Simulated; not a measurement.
```
W S
1.0
     3.12631    0.00000    0.00000
    -1.56315    2.70746    0.00000
     0.00000    0.00000   35.28411
W S
4 8
Direct
  0.66667 0.33333 0.41382
  0.66667 0.33333 0.75841
  0.33333 0.66667 0.24159
  0.33333 0.66667 0.58618
  0.66667 0.33333 0.19738
  0.66667 0.33333 0.54190
  0.33333 0.66667 0.36954
  0.33333 0.66667 0.71412
  0.66667 0.33333 0.28588
  0.66667 0.33333 0.63046
  0.33333 0.66667 0.45810
  0.33333 0.66667 0.80262
```

Space group P-3m1; a structure from a database of computed crystals, not necessarily the ambient phase; PAW files of the earlier set (soft_1).

Level of theory: DFT LDA, scalar-relativistic, plane waves, PAW.

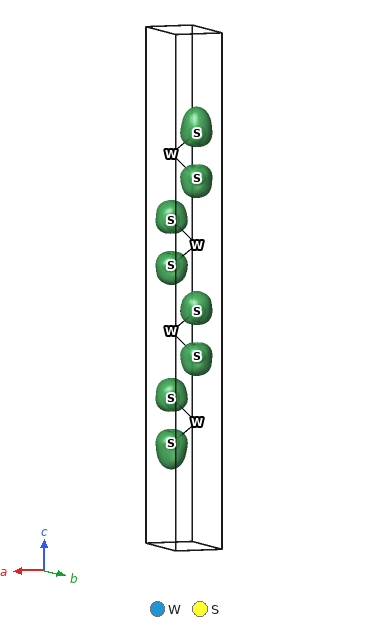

WS2. Isosurface of the electron localisation function at 0.7 (green), seen at an oblique angle. Core shells and regions of very low density are left out. Sticks mark near contacts.

In a PAW calculation such maps are meaningful between the atoms, not at the nuclei.

Question: Identify the bonds, lone pairs and shells in this picture.

Answer: The surface consists of eight regions wrapped around S (the valence shell of each), counted in one cell of 12 atoms. Regions shared between cells count once.

Values along the shortest contacts:
W–S (2.39 Å): the ELF peaks at about 0.85 in the valence shell of S, 0.8 Å from its nucleus, and is about 0.50 at the midpoint.

Question: Does the calculation make it a metal, or give it a gap?

Answer: It is gapped, with a Kohn–Sham gap of 1.0 eV on the k-point mesh, an upper bound to the gap of this method.

A run of the LDA cell relaxation behind this (12 atoms in its input) took 5 min of wall time on 4 threads of Arm Neoverse N1, with a peak memory of 0.9 GiB. The command was `dft run input.yaml --threads 4 --pin off --max-ram 8192MiB --backend cpu --events-out ev --progress --plain --runs-dir out`. The host was shared with other jobs. The program was a development build.
